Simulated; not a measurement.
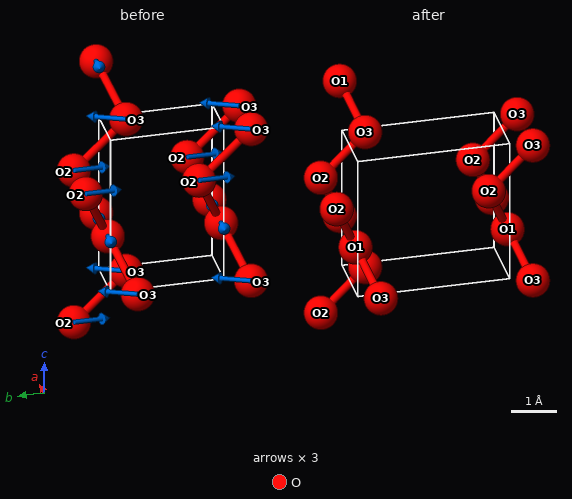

The structure of crystalline O (a generated structure, set up in P3_121) (coarse preliminary run) before (left) and after (right) a relaxation, at one scale. The blue arrows give the displacements (the part carried along by the change of the cell is left out), 3 times their true length.

A ball-and-stick model of the cell of the calculation, seen from a free direction.

Case: Se → O on all its sites, cell and atoms relaxed.

The calculation used DFT PBE, scalar-relativistic, plane waves, PAW. Set-up: plane-wave cutoff 420 eV; k-point mesh 6 × 6 × 6; occupations gaussian; smearing width 0.1 eV; no spin polarisation; cell and atoms relaxed; force threshold 0.05 eV/Å; at most 60 steps.

Question: Summarise the run.

Answer: After 16 accepted moves (24 points after the start) the energy has fallen by 589 meV per atom. Largest force component: 4 eV/Å at the start, 0.00024 eV/Å at the end. Pressure: −17.20 GPa at the start and 0.13 GPa at the end. The line search rejected the trial steps at points 4, 13 of the run, counted from 0. At 6 points the geometry stayed and the basis and grid were re-selected for the new cell (energy shift of 40.3 meV per atom at most each time). The largest moves relative to the cell, 0.34 Å, are those of O1, O2 and O3. O1 goes along −a. Cell: a = b 3.118 → 4.184 Å (+34.2 %), c 3.474 → 3.091 Å (−11.0 %). Volume +60.2 %. Among the contacts that change: O1–O2 1.654 → 1.438 Å. Among the angles between lasting bonds that change: O2–O1–O3 103.6° → 105.7°. The space group stays P3_121 (No. 152). Cost: 42 s on 1 thread of Arm Neoverse V1, with other jobs on the host, peak memory 0.29 GiB.
